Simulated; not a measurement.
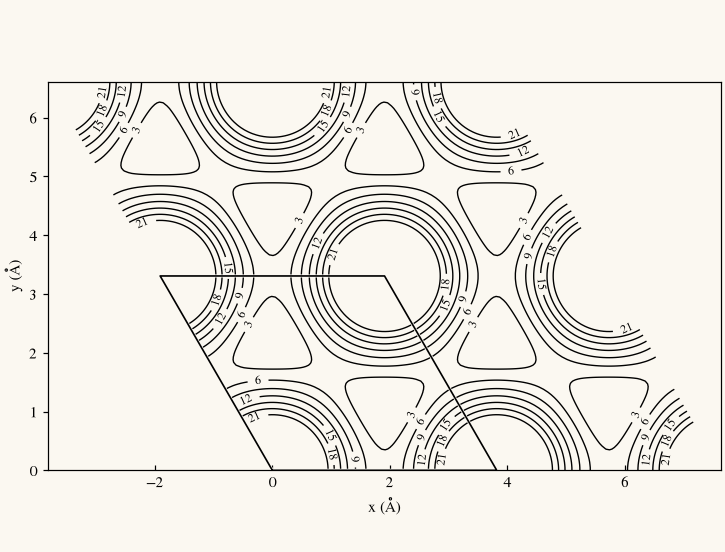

Energy landscape of a bilayer of two YBrO sheets, the upper one turned by 180 degrees about the normal (12 atoms in the cell). 
- The upper layer of a bilayer is slid over the lower one; relaxed at each slide: nothing; the origin of the map has Br7 above Br6; the distance between the facing planes is held at 3.63 Å.
- Places are given modulo a cell vector. The map is drawn in real space over the plane of the slide.
- The grid has 6 × 6 points; 7 points were computed and 29 follow by symmetry.
- Energies: mJ/m², counted from the lowest grid point.
- At a held distance the lowest stacking need not be the one that binds best once the distance relaxes.
- Computed with DFT PBE+D3(BJ), scalar-relativistic, plane waves, PAW. Settings: cutoff 420 eV, k-mesh 9×9×1, gaussian smearing 0.05 eV, no spin polarisation.

The picture shows contour lines labelled in mJ/m² (none above 21), the outline of one cell of the 2 × 2 shown. Between grid points the surface is interpolated. 

Q: Summarise what can be read from the map.

A: The lowest grid point is at (2/6, 4/6) of the cell vectors; the map holds 2 wells of about this depth. The highest grid point, (0/6, 0/6) of the cell vectors, lies 38.7 mJ/m² above the lowest. On the interpolated surface the easiest way out of the lowest well to a well of about the same depth near (4/6, 2/6) of the cell vectors passes a barrier of about 3.8 mJ/m². Facing atoms of the upper layer at the lowest point: Br above O of a deeper plane, the Y behind them above Br; at the highest: Br above Br, the Y behind them above Y.

The values on the grid:

```tsv
second ↓, first →	0/6	1/6	2/6	3/6	4/6	5/6
5/6	29.7	16.5	3.9	3.9	16.5	29.7
4/6	12.2	3.9	0.0	3.9	12.2	16.5
3/6	3.8	3.9	3.9	3.8	3.9	3.9
2/6	12.2	16.5	12.2	3.9	0.0	3.9
1/6	29.7	29.7	16.5	3.9	3.9	16.5
0/6	38.7	29.7	12.2	3.8	12.2	29.7
```

The whole map (7 points run) took 3.3 min on 1 thread of AMD EPYC 9R45 96-Core Processor (Zen 5), on a shared host.
